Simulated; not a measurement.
## Geometry relaxation, with input and output: Mo (part 1 of 2)

The run: geometry relaxation of Mo (C2/m, 6 atoms in the cell). Method and program: DFT PBE, scalar-relativistic, plane waves, PAW, no spin polarisation.

The structure derives from an entry of the Crystallography Open Database. It belongs to a series of runs on one base structure; here: film's bulk on the substrate's plane, third vector and atoms relaxed. Figures and captions count atoms from 1; the log counts them from 0 in places.

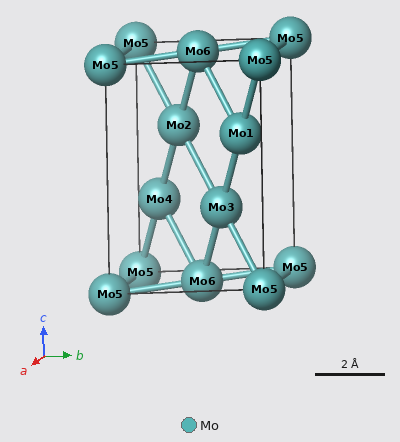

**Figure 1.** The input geometry (ball-and-stick view of the reduced cell, seen slightly off an axis; atoms are numbered from 1 in the order of the input). An atom can appear more than once, as a periodic image.

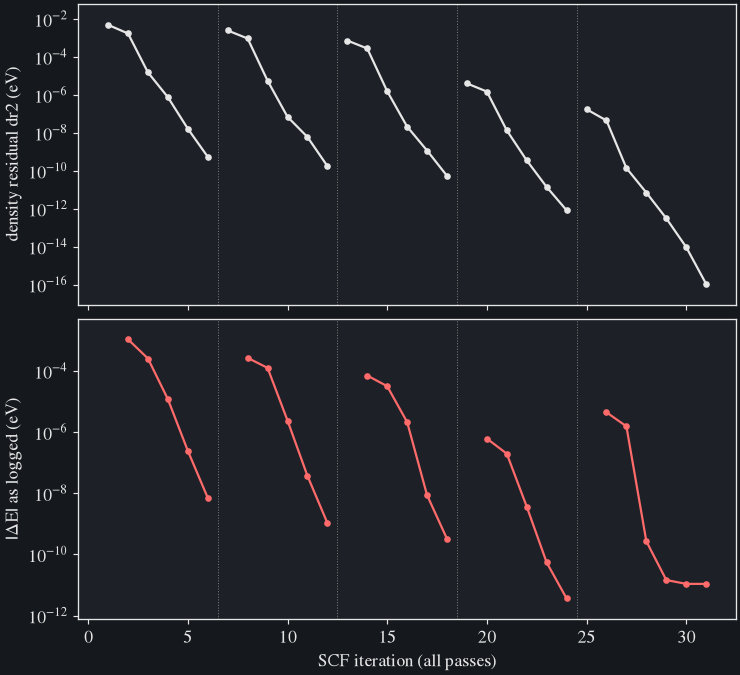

**Figure 2.** Convergence of the self-consistent field: density residual dr2 and size of the energy change against the SCF iteration. The dotted lines part the SCF passes of the relaxation: geometry steps, rejected trials and re-solves on a re-selected basis. The 5 passes take 6 to 7 iterations each, 31 in all.

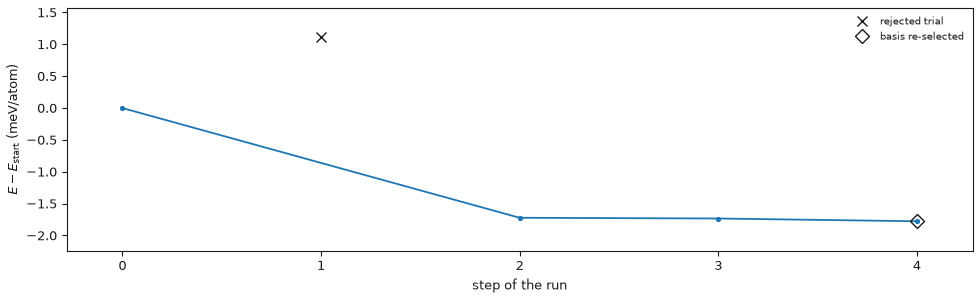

**Figure 3.** Progress of the relaxation, step by step (the first geometry is step 0 here and step 1 in the log).

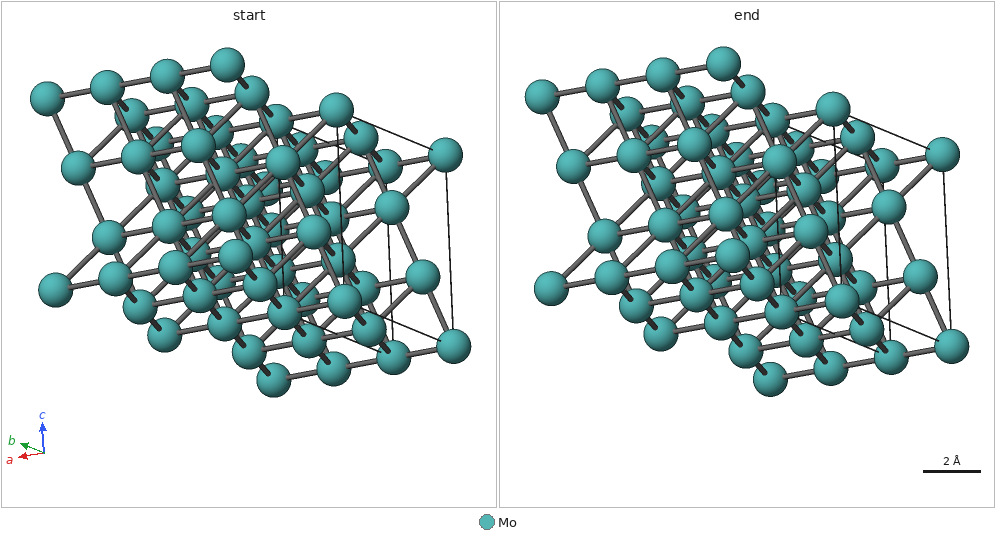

**Figure 4.** Before (left) and after (right) the relaxation, at one scale (ball-and-stick view of the reduced cell, repeated 3 × 2 × 1, seen at an oblique angle). No atom moves by more than 0.005 Å relative to the cell. The drawn cell changes as follows: a 2.714 → 2.730 Å (+0.6 %), b 5.226 → 5.236 Å (+0.2 %), c 7.028 → 7.053 Å (+0.3 %), α 80.6° → 80.4°, β 87.0° → 86.5°, γ 80.4° → 80.0°; the volume changes by +1.0 %. Among the contacts that change: Mo1–Mo1 2.714 → 2.730 Å. The space group, which depends on the tolerance, stays C2/m (No. 12). Over 3 geometry steps the energy falls by 1.7 meV per atom. All forces vanish by symmetry, so only the cell relaxes. The pressure goes from −4.60 to −6.99 GPa. The line search rejected the trial step at point 1 (counted from 0) and went back. A last SCF at the same geometry on a re-selected plane-wave basis shifts the energy by next to nothing (0.0 meV per atom). (Atoms are counted from 1 in the order of the input.)

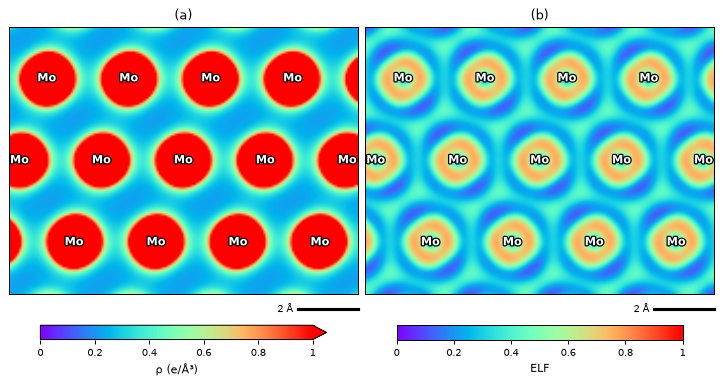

**Figure 5.** (a) valence charge density (pseudo); (b) ELF on the (001) plane of the calculation cell. Atoms in the plane: Mo. Mo–Mo (2.73 Å): ρ is about 0.37 e/Å³ halfway; the ELF is about 0.30 at the midpoint (no shared electron pair). Mo–Mo (2.88 Å): the density is about 0.3 e/Å³ at the midpoint; the ELF is about 0.30 at the midpoint; no localised pair between them. Away from the nuclei the density in this plane falls to 0.22 e/Å³ at its lowest. The strong features right at Mo lie inside the PAW spheres (semicore, d or f shells) and say nothing about bonding. The fields are those of the smooth PAW valence density.

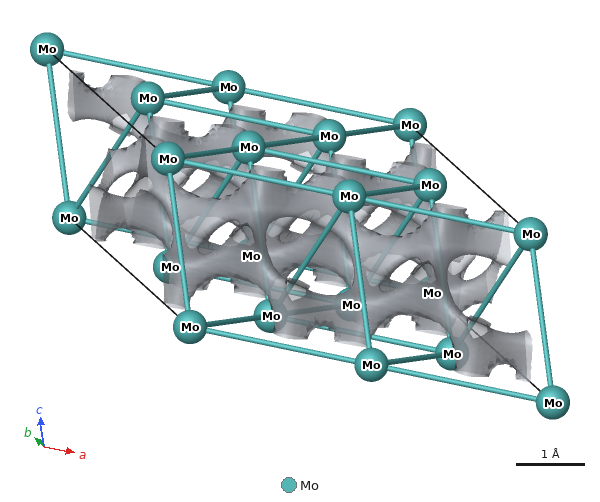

**Figure 6.** Isosurface of the ELF at 0.4 (grey), seen slightly off an axis. Core shells and regions of very low density are left out. Sticks mark near contacts. The outline is the calculation cell. The ELF exceeds this value in one network that runs through the whole crystal, counted in one cell of 6 atoms. Profiles from the grid: Mo–Mo (2.73 Å): the ELF is about 0.30 at the midpoint; no localised pair between them. Mo–Mo (2.88 Å): the ELF is about 0.30 at the midpoint; no shared electron pair.

The input that produced these results follows, with the program's output.

Input file:
```yaml
crystal:
  lattice:
    - [5.469762429, 0.0, 0.0]
    - [-2.7348812145, 8.2046436436, 0.0]
    - [-0.9116270715, 1.3674406073, 2.1592061568]
  atoms:
    - { symbol: Mo, position: [0.1666666667, 0.6666666667, 0.0] }
    - { symbol: Mo, position: [0.6666666667, 0.6666666667, 0.0] }
    - { symbol: Mo, position: [0.3333333333, 0.3333333333, 0.0] }
    - { symbol: Mo, position: [0.8333333333, 0.3333333333, 0.0] }
    - { symbol: Mo, position: [0.0, 0.0, 0.0] }
    - { symbol: Mo, position: [0.5, 0.0, 0.0] }
basis:
  ecutwfc: 420
kpoints:
  mp_grid: { grid: [7, 5, 16] }
hamiltonian:
  xc: pbe
scf:
  occupations: { method: gaussian, width: 0.1 }
output:
  forces: true
  stress: true
  eigenvalues: true
  write_density: true
  write_potential: true
  elf: true
  volumetric_format: npy
relax:
  adjacent_minimum: "off"
  f_tol: 0.01
  max_steps: 50
  cell: { fix: [a, b, gamma], stress_tol: 0.1 }
```

Run as:
```bash
dft run input.yaml --threads 8 --pin off --max-ram 20480MiB --backend cpu --events-out ev --progress --plain --runs-dir out
```

The program's output:
```
Engine: dft, x86_64-unknown-linux-gnu
Pseudopotentials: kind: paw
Pseudopotential: Mo, paw, valence charge 14, recommended cutoff 420 eV (normal), Mo.paw
Functional definition: PBE
  parameter kappa = 0.804
  parameter beta = 0.06672455060314922
  exchange = pbe_x(kappa = kappa, mu = beta*pi^2/3)
  correlation = pbe_c(beta = beta)
Crystal: 6 atoms, lattice volume = 96.900 Å³
Basis set: ecut = 420 eV, 1917 PW (Γ), exchange–correlation on 80×120×40 points (8 copies of the dense FFT grid, shifted against one another)
Bands: 51, of which v1, the nominal top of the filled ones, is band 42 counted from 1 (41 counted from 0)
Symmetry: 12 space group operations
Space group: C2/m (ITA 12), of the structure as read, at distance tolerance 4.6e-5 Å
k-points: 281 of 560
Non-local potential: Mo, projectors of the file, l = 0: 3, l = 1: 2, l = 2: 2, l = 3: 1
PAW form: soft (Blöchl's): semilocal exchange-correlation on the pseudo side does not see the compensation charge
PAW one-centre angular grid: Mo, 590 points (default); XC on 64 Gauss nodes
Initial density: superposition of atomic densities (neutral atoms: chi_scale 0, normalization atom), corrected by the library's trained network
Initial wavefunctions: pseudopotential atomic-orbital guess
Functional: x = pbe(κ = 0.804, μ = 0.2195149727645171), c = pbe(β = 0.06672455060314922)
SCF iter   1: F=—  HF=-29735.826166 eV  |F-HF|=—  |Δ(HF+E_count)|=         —  Δρ=2.84e-3  dr2=4.93e-3  ethr=1.77e-3  ⟨swp⟩=4.3  Hψ=46303  notcnv=0
preconditioner: auto → Kerker (q_TF=auto, 2.664 Å⁻¹)  [metal: Δε(μ)=0.001 eV  Ē_g=4.166 eV  σ=0.100 eV  W_gap=0.01  n_scr=28 (ndim 8)  ℏωp=22.6 eV  f_vac=0.000  D(μ)=4.17/eV (n_scr^D=34)]
SCF iter   2: F=—  HF=-29735.827249 eV  |F-HF|=—  |Δ(HF+E_count)|=   1.08e-3  Δρ=1.68e-3  dr2=1.73e-3  ethr=5.87e-6  ⟨swp⟩=2.7  Hψ=27890  notcnv=0
SCF iter   3: F=—  HF=-29735.826994 eV  |F-HF|=—  |Δ(HF+E_count)|=   2.55e-4  Δρ=1.85e-4  dr2=1.53e-5  ethr=2.05e-6  ⟨swp⟩=2.0  Hψ=18440  notcnv=0
SCF iter   4: F=—  HF=-29735.826983 eV  |F-HF|=—  |Δ(HF+E_count)|=   1.19e-5  Δρ=4.04e-5  dr2=7.56e-7  ethr=1.82e-8  ⟨swp⟩=2.6  Hψ=25076  notcnv=0
iter 5 did not close the SCF: its close was put off for the readings that it lacked (scf_convergence_deferred on its scf_iter line)
SCF iter   5: F=-29735.826983 eV  HF=-29735.826983 eV  |F-HF|=4.45e-9  |Δ(HF+E_count)|=   2.45e-7  Δρ=6.00e-6  dr2=1.65e-8  ethr=9.01e-10  ⟨swp⟩=1.1  Hψ=14958  notcnv=0
SCF iter   6: F=-29735.826983 eV  HF=-29735.826983 eV  |F-HF|=1.09e-10  |Δ(HF+E_count)|=   7.09e-9  Δρ=1.02e-6  dr2=5.45e-10  ethr=1.96e-11  ⟨swp⟩=7.5  Hψ=76485  notcnv=0
SCF 1 converged in 6 iterations: F = -29735.826983 eV  dr2 = 5.45e-10
  greatest PAW one-centre occupation: 0.998 electrons in one spin orbital (limit 2), on the Mo atom at site 5 (counted from 0), in its partial waves of l = 0
relax step   1: F+E_penalty+E_count = -29735.82698282 eV  Δ(F+E_penalty+E_count) = +0.000e0 eV  max|allowed force component| = 1.171e-28 eV/Å  Δτ_max = 0.0000 Å  P = -4.602 GPa  Ω = 96.900 Å³  fix = [a, b, gamma]  reactions: a -2.457, b -15.034 GPa; gamma +2.539 GPa/rad  (6 SCF iters, dr2 threshold 1.00e-7 eV, accepted)
Crystal: 6 atoms, lattice volume = 99.022 Å³
Basis set: ecut = 420 eV, 1953 PW (Γ), exchange–correlation on 80×120×40 points (8 copies of the dense FFT grid, shifted against one another)
Initial density: handed on by an earlier stage of this run
Initial wavefunctions: those handed on with the density
iter 1 solved again at ethr=3.06e-6 eV; its pass at ethr=3.10e-3 eV (dr2=2.57e-3 eV) is discarded
SCF iter   1: F=—  HF=-29735.819911 eV  |F-HF|=—  |Δ(HF+E_count)|=         —  Δρ=2.66e-3  dr2=2.49e-3  ethr=3.06e-6  ⟨swp⟩=2.5  Hψ=77108  notcnv=0
preconditioner: auto → Kerker (q_TF=auto, 2.655 Å⁻¹)  [metal: Δε(μ)=0.001 eV  Ē_g=4.064 eV  σ=0.100 eV  W_gap=0.01  n_scr=28 (ndim 8)  ℏωp=22.4 eV  f_vac=0.000  D(μ)=4.07/eV (n_scr^D=32)]
SCF iter   2: F=—  HF=-29735.820179 eV  |F-HF|=—  |Δ(HF+E_count)|=   2.68e-4  Δρ=1.58e-3  dr2=9.43e-4  ethr=2.96e-6  ⟨swp⟩=1.0  Hψ=14339  notcnv=0
SCF iter   3: F=—  HF=-29735.820304 eV  |F-HF|=—  |Δ(HF+E_count)|=   1.26e-4  Δρ=1.17e-4  dr2=5.60e-6  ethr=1.12e-6  ⟨swp⟩=1.1  Hψ=14343  notcnv=0
SCF iter   4: F=—  HF=-29735.820307 eV  |F-HF|=—  |Δ(HF+E_count)|=   2.40e-6  Δρ=1.28e-5  dr2=7.00e-8  ethr=6.66e-9  ⟨swp⟩=2.3  Hψ=21353  notcnv=0
iter 5 did not close the SCF: its close was put off for the readings that it lacked (scf_convergence_deferred on its scf_iter line)
SCF iter   5: F=-29735.820307 eV  HF=-29735.820307 eV  |F-HF|=3.67e-10  |Δ(HF+E_count)|=   3.72e-8  Δρ=3.16e-6  dr2=6.04e-9  ethr=8.33e-11  ⟨swp⟩=2.0  Hψ=25750  notcnv=0
SCF iter   6: F=-29735.820307 eV  HF=-29735.820307 eV  |F-HF|=3.64e-12  |Δ(HF+E_count)|=   1.07e-9  Δρ=5.01e-7  dr2=1.78e-10  ethr=7.19e-12  ⟨swp⟩=4.7  Hψ=74126  notcnv=0
the search or the solves at the SCF's close seem to have found levels that the self-consistency loop had missed (the run counts 7). By its estimate they hold under 1e-12 electrons; where the run keeps them, the occupations were computed again with them
SCF 2 converged in 6 iterations: F = -29735.820307 eV  dr2 = 1.78e-10
relax step   2: F+E_penalty+E_count = -29735.82030662 eV  Δ(F+E_penalty+E_count) = +6.676e-3 eV  max|allowed force component| = 9.677e-29 eV/Å  Δτ_max = 0.0000 Å  P = -9.813 GPa  Ω = 99.022 Å³  energy of the carried Pulay correction = -5.931e-4 eV  fix = [a, b, gamma]  (6 SCF iters, dr2 threshold 6.00e-7 eV, rejected (line search))
Crystal: 6 atoms, lattice volume = 97.868 Å³
Basis set: ecut = 420 eV, 1939 PW (Γ), exchange–correlation on 80×120×40 points (8 copies of the dense FFT grid, shifted against one another)
iter 1 solved again at ethr=8.82e-7 eV; its pass at ethr=3.10e-3 eV (dr2=7.41e-4 eV) is discarded
SCF iter   1: F=—  HF=-29735.837209 eV  |F-HF|=—  |Δ(HF+E_count)|=         —  Δρ=1.46e-3  dr2=7.36e-4  ethr=8.82e-7  ⟨swp⟩=2.6  Hψ=74061  notcnv=0
preconditioner: auto → Kerker (q_TF=auto, 2.660 Å⁻¹)  [metal: Δε(μ)=0.008 eV  Ē_g=4.116 eV  σ=0.100 eV  W_gap=0.04  n_scr=28 (ndim 8)  ℏωp=22.5 eV  f_vac=0.000  D(μ)=4.16/eV (n_scr^D=34)]
SCF iter   2: F=—  HF=-29735.837280 eV  |F-HF|=—  |Δ(HF+E_count)|=   7.08e-5  Δρ=8.68e-4  dr2=2.80e-4  ethr=8.77e-7  ⟨swp⟩=1.0  Hψ=14331  notcnv=0
SCF iter   3: F=—  HF=-29735.837311 eV  |F-HF|=—  |Δ(HF+E_count)|=   3.18e-5  Δρ=6.39e-5  dr2=1.57e-6  ethr=3.34e-7  ⟨swp⟩=1.0  Hψ=14348  notcnv=0
SCF iter   4: F=—  HF=-29735.837314 eV  |F-HF|=—  |Δ(HF+E_count)|=   2.14e-6  Δρ=8.34e-6  dr2=2.13e-8  ethr=1.87e-9  ⟨swp⟩=2.5  Hψ=23722  notcnv=0
SCF iter   5: F=—  HF=-29735.837314 eV  |F-HF|=—  |Δ(HF+E_count)|=   8.71e-9  Δρ=1.43e-6  dr2=1.17e-9  ethr=2.53e-11  ⟨swp⟩=2.0  Hψ=26198  notcnv=0
SCF iter   6: F=-29735.837314 eV  HF=-29735.837314 eV  |F-HF|=7.28e-12  |Δ(HF+E_count)|=  3.24e-10  Δρ=3.19e-7  dr2=5.42e-11  ethr=1.00e-12  ⟨swp⟩=6.4  Hψ=64872  notcnv=0
the search or the solves at the SCF's close seem to have found levels that the self-consistency loop had missed (the run counts 8). By its estimate they hold under 1e-12 electrons; where the run keeps them, the occupations were computed again with them
SCF 3 converged in 6 iterations: F = -29735.837314 eV  dr2 = 5.42e-11
relax step   3: F+E_penalty+E_count = -29735.83731352 eV  Δ(F+E_penalty+E_count) = -1.033e-2 eV  max|allowed force component| = 1.332e-28 eV/Å  Δτ_max = 0.0000 Å  P = -7.068 GPa  Ω = 97.868 Å³  energy of the carried Pulay correction = -2.722e-4 eV  fix = [a, b, gamma]  reactions: a -4.392, b -16.684 GPa; gamma +3.229 GPa/rad  (6 SCF iters, accepted)
Crystal: 6 atoms, lattice volume = 97.836 Å³
Basis set: ecut = 420 eV, 1941 PW (Γ), exchange–correlation on 80×120×40 points (8 copies of the dense FFT grid, shifted against one another)
iter 1 solved again at ethr=9.43e-9 eV; its pass at ethr=3.10e-3 eV (dr2=7.92e-6 eV) is discarded
```

The PBE cell relaxation behind this (6 atoms in its input) took 1.9 min (wall time) on 8 threads of Intel Xeon at 2.5 GHz (Skylake/Cascade Lake), with a peak memory of 1.3 GiB. The host was shared, so the time is rough. The program was a development build.
